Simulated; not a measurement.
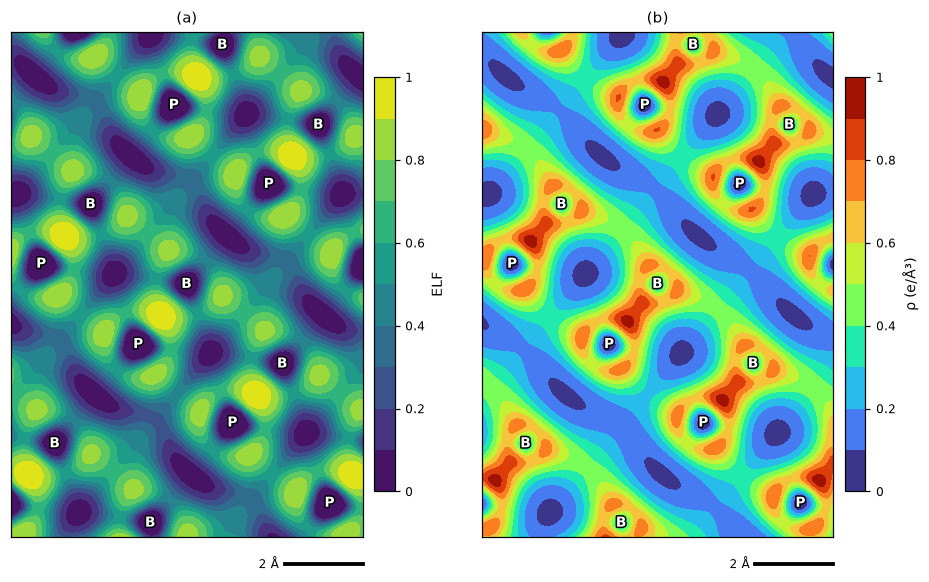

Figure. B25P23 (cell charge −1, with a compensating background) (cell with a defect). (a) electron localisation function; (b) valence pseudo-density on the (101̄) plane of the calculation cell.

The program warned that a starting moment wasn't kept; spin-polarised, but the moments vanished.

These are results of an electronic-structure code, DFT PBE, scalar-relativistic, plane waves, PAW, not measurements.

In a PAW calculation such maps are meaningful between the atoms, not at the nuclei.

```yaml
crystal:
  lattice:
    - [3.19974, -5.54212, -5.30562]
    - [-6.39949, 0.00000, -5.30562]
    - [3.19974, 5.54212, -5.30562]
  atoms:
    - { symbol: B, position: [0.65764, 0.49098, 0.32431] }
    - { symbol: B, position: [0.33203, 0.16536, 0.99869] }
    - { symbol: B, position: [0.00030, 0.33349, 0.16586] }
    - { symbol: B, position: [0.49919, 0.83363, 0.16683] }
    - { symbol: B, position: [0.50016, 0.33253, 0.66696] }
    - { symbol: B, position: [0.16756, 0.00040, 0.33207] }
    - { symbol: B, position: [0.83255, 0.66559, 0.00039] }
    - { symbol: B, position: [0.16707, 0.49874, 0.83423] }
    - { symbol: B, position: [0.83226, 0.16705, 0.49922] }
    - { symbol: B, position: [0.66540, 0.00090, 0.83373] }
    - { symbol: B, position: [0.33372, 0.66589, 0.49893] }
    - { symbol: B, position: [0.99982, 0.83315, 0.66649] }
    - { symbol: B, position: [0.66573, 0.83417, 0.49784] }
    - { symbol: B, position: [0.34883, 0.48928, 0.16899] }
    - { symbol: B, position: [0.00083, 0.66451, 0.33240] }
    - { symbol: B, position: [0.50232, 0.18216, 0.32261] }
    - { symbol: B, position: [0.49990, 0.66642, 0.83375] }
    - { symbol: B, position: [0.16708, 0.33323, 0.49975] }
    - { symbol: B, position: [0.83309, 0.00041, 0.16656] }
    - { symbol: B, position: [0.16783, 0.83131, 0.00000] }
    - { symbol: B, position: [0.83117, 0.49906, 0.66750] }
    - { symbol: B, position: [0.65594, 0.33566, 0.01549] }
    - { symbol: B, position: [0.33333, 0.00116, 0.66464] }
    - { symbol: B, position: [0.99798, 0.16666, 0.83450] }
    - { symbol: B, position: [0.54390, 0.37723, 0.21056] }
    - { symbol: P, position: [0.20824, 0.04157, 0.87490] }
    - { symbol: P, position: [0.87064, 0.21144, 0.04356] }
    - { symbol: P, position: [0.37689, 0.70398, 0.04477] }
    - { symbol: P, position: [0.37810, 0.21023, 0.53731] }
    - { symbol: P, position: [0.04218, 0.87490, 0.20857] }
    - { symbol: P, position: [0.70657, 0.53861, 0.87942] }
    - { symbol: P, position: [0.04157, 0.37524, 0.70885] }
    - { symbol: P, position: [0.70527, 0.04609, 0.37323] }
    - { symbol: P, position: [0.54191, 0.87552, 0.70823] }
    - { symbol: P, position: [0.21275, 0.53990, 0.37194] }
    - { symbol: P, position: [0.87507, 0.70840, 0.54173] }
    - { symbol: P, position: [0.54360, 0.70500, 0.37367] }
    - { symbol: P, position: [0.21215, 0.37535, 0.04434] }
    - { symbol: P, position: [0.87167, 0.54034, 0.21026] }
    - { symbol: P, position: [0.37767, 0.04549, 0.20869] }
    - { symbol: P, position: [0.37558, 0.54176, 0.70846] }
    - { symbol: P, position: [0.04179, 0.20891, 0.37509] }
    - { symbol: P, position: [0.70842, 0.87512, 0.04225] }
    - { symbol: P, position: [0.04177, 0.70766, 0.87584] }
    - { symbol: P, position: [0.70700, 0.37693, 0.53834] }
    - { symbol: P, position: [0.54202, 0.21100, 0.87882] }
    - { symbol: P, position: [0.20918, 0.87510, 0.54099] }
    - { symbol: P, position: [0.87433, 0.04251, 0.70844] }
```

**What do the fields say about this system?**

The plane passes through B and P nuclei. Atoms just off the plane (B, 0.9 Å away and P, 0.9 Å away) can leave unmarked features too. B–P (1.98 Å): ρ is about 0.87 e/Å³ halfway; the ELF peaks at about 0.95 between the atoms (a shared electron pair). Between the atoms the lowest density in this plane is 0.07 e/Å³.

The PBE relaxation behind this (48 atoms in its input) took 94 s (wall time) on 4 threads of Arm Neoverse V1, with a peak memory of 1.8 GiB. Command: `dft run input.yaml --threads 4 --pin off --max-ram 6144MiB --backend cpu --events-out ev --progress --plain --runs-dir out`. The host was shared with other jobs. The program was a development build.
